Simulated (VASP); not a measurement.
System: Ta2Co.

Input file:

```
SYSTEM = Ta2Co
PREC     = Accurate       ! precision mode
ENCUT    = 520            ! plane-wave cutoff, eV
EDIFF    = 1E-6           ! SCF threshold, eV
ISMEAR   = 0              ! smearing method
SIGMA    = 0.1            ! smearing width, eV
LREAL    = .False.        ! projectors in reciprocal space
LASPH    = .True.         ! aspherical terms in the spheres
NELM     = 100            ! most SCF steps
ALGO     = Fast           ! electronic algorithm
ISIF     = 2              ! what is computed and relaxed
LWAVE    = .False.        ! write WAVECAR
LCHARG   = .True.         ! write CHGCAR
GGA      = PE             ! functional
LELF     = .True.         ! ELF
LVHAR    = .True.       
NBANDS   = 40             ! bands
```

Launched as:

```sh
cat potpaw_PBE.64/Ta_pv/POTCAR potpaw_PBE.64/Co/POTCAR > POTCAR
mpirun -np 1 vasp_std > vasp.out
```

Below, planes, directions and counts refer to the conventional cell (a = 6.08 Å, b = 6.08 Å, c = 4.97 Å, α = 90.00°, β = 90.00°, γ = 90.00°).

Space group I4/mcm; a cell that goes back to a database of computed crystals (as listed there, or changed since), not necessarily the ambient phase; computed pressure about 4 GPa in this cell.

The calculation used VASP 6.6.1, Kohn-Sham DFT of a periodic cell, PBE, VASP PAW PBE potentials, recommended.

What will maps of the valence pseudo-density and electron localisation function show?

Co–Co (2.48 Å): ρ at the midpoint is about 0.37 e/Å³; the ELF is about 0.40 at the midpoint.

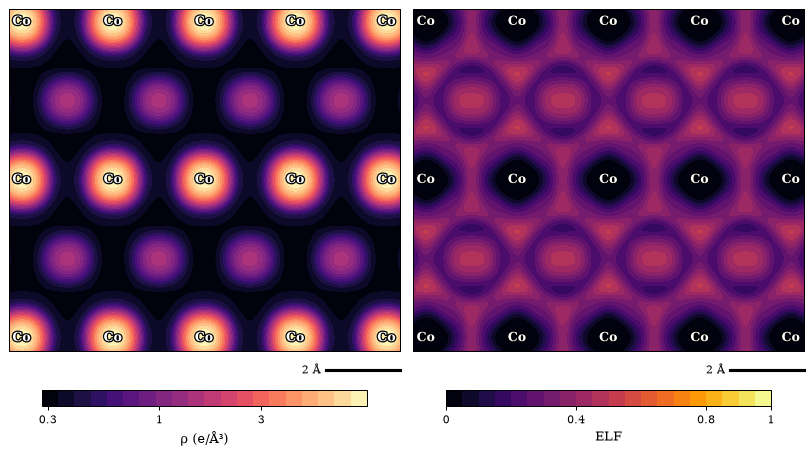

Computed valence pseudo-density and electron localisation function on the (110) plane of the conventional cell, in this order. Atoms just off the plane (Ta, 0.8 Å away) can leave unmarked features too.

The PBE single point behind this (6 atoms in its input) needed 68 s on one MPI rank of Intel Xeon Platinum 8488C (Sapphire Rapids). The host was shared with other jobs.
